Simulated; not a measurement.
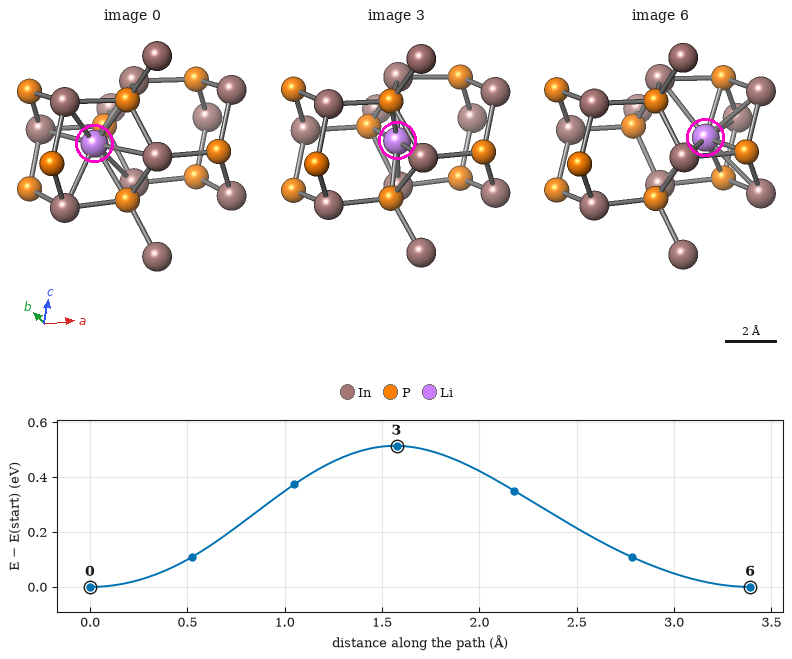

A nudged-elastic-band calculation for a defect cell of composition LiIn₆P₆ (cell charge +1) (13 atoms in the cell). Images are numbered from 0 (start) to 6 (end). A ball-and-stick model of the atoms within 4.7 Å of the middle of the path, seen slightly off an axis. The moving atom is ringed, with any periodic copies. Bonds to atoms that aren't drawn are left out.

Theory: DFT PBEsol, scalar-relativistic, plane waves, PAW.

The input:
```yaml
crystal:
  lattice:
    - [0.0, 0.0, 6.8109863045]
    - [0.0, 7.1857340302, 0.0]
    - [-6.223028215, -3.5928670151, 0.0]
  atoms:
    - { symbol: In, position: [0.5054240188, 0.3372925814, 0.3372925992] }
    - { symbol: In, position: [0.5054177249, 1.0000118518, 0.6627293636] }
    - { symbol: In, position: [0.5054116686, 0.6627275176, 1.0000124414] }
    - { symbol: In, position: [-0.0044900095, 0.6501080205, 0.650108466] }
    - { symbol: In, position: [-0.004494022, 0.3498767548, 0.9999857744] }
    - { symbol: In, position: [-0.0044903651, 0.9999855163, 0.3498712495] }
    - { symbol: P, position: [0.8766464661, 0.3222137959, 0.3222129057] }
    - { symbol: P, position: [0.8766287347, 0.9999881482, 0.6777692881] }
    - { symbol: P, position: [0.8766211807, 0.6777719535, 0.9999875586] }
    - { symbol: P, position: [0.3729319273, 0.6690904441, 0.669089906] }
    - { symbol: P, position: [0.3729151176, 0.330922711, 1.0000127225] }
    - { symbol: P, position: [0.3729190228, 1.000014078, 0.3309270633] }
    - { symbol: Li, position: [0.2211536242, -1.28383e-05, -1.11896e-05] }
total_charge: 1
basis:
  ecutwfc: 420
  xc_grid: 2
kpoints:
  mp_grid: { grid: [2, 2, 2], shift: [0.0, 0.0, 0.0] }
hamiltonian:
  xc: pbesol
scf:
  occupations: { method: gaussian, width: 0.02 }
output:
  forces: true
neb:
  images: 5
  f_tol: 0.05
  max_iterations: 70
  order_check: false
  final_atoms:
    - { symbol: In, position: [0.495505978, 0.3498909804, 0.3498767548] }
    - { symbol: In, position: [0.4955099905, 0.9999995545, 0.6501080205] }
    - { symbol: In, position: [0.4955096349, 0.6501142668, 0.9999855163] }
    - { symbol: In, position: [0.0054116686, 0.6627150762, 0.6627275176] }
    - { symbol: In, position: [0.0054177249, 0.3372824882, 1.0000118518] }
    - { symbol: In, position: [0.0054240188, 0.9999999822, 0.3372925814] }
    - { symbol: P, position: [0.8729151176, 0.3309099885, 0.330922711] }
    - { symbol: P, position: [0.8729319273, 1.0000005381, 0.6690904441] }
    - { symbol: P, position: [0.8729190228, 0.6690870147, 1.000014078] }
    - { symbol: P, position: [0.3766211807, 0.6777843949, 0.6777719535] }
    - { symbol: P, position: [0.3766287347, 0.3222188601, 0.9999881482] }
    - { symbol: P, position: [0.3766464661, 1.0000008902, 0.3222137959] }
    - { symbol: Li, position: [0.7211536242, -1.6487e-06, -1.28383e-05] }
```

Command:
```bash
dft run input.yaml --threads 4 --pin off --max-ram 8192MiB --backend cpu --events-out ev --progress --plain --runs-dir out
```

### Describe the mechanism and the energy profile.

The barrier is about 0.51 eV in both directions, with image 3 at the top; the ends have the same energy. The Li atom travels furthest, 3.41 Å from end to end, along +a, on a straight line. At the highest image its nearest neighbour (P) is 2.37 Å away, against 2.59 Å at the start, and the surrounding atoms stand up to 0.13 Å off the mean of their end positions. The band converged in 3 iterations. The largest component of the band force went from 1.1 to 0.047 eV/Å. The climbing image converged on the top of the path. Its curvatures weren't checked.

Limits of the set-up: the periodic images lie only 6.8 Å apart, so the values are limited by the cell's size; the cell is charged, on a uniform background, and energies carry no finite-size correction.

A run of the PBEsol path search behind this (13 atoms in its input) needed 34 s (wall time) on 4 threads of Intel Xeon Platinum 8581C (Emerald Rapids), with a peak memory of 1.6 GiB. The host was shared, so the time is rough. The program was a development build.
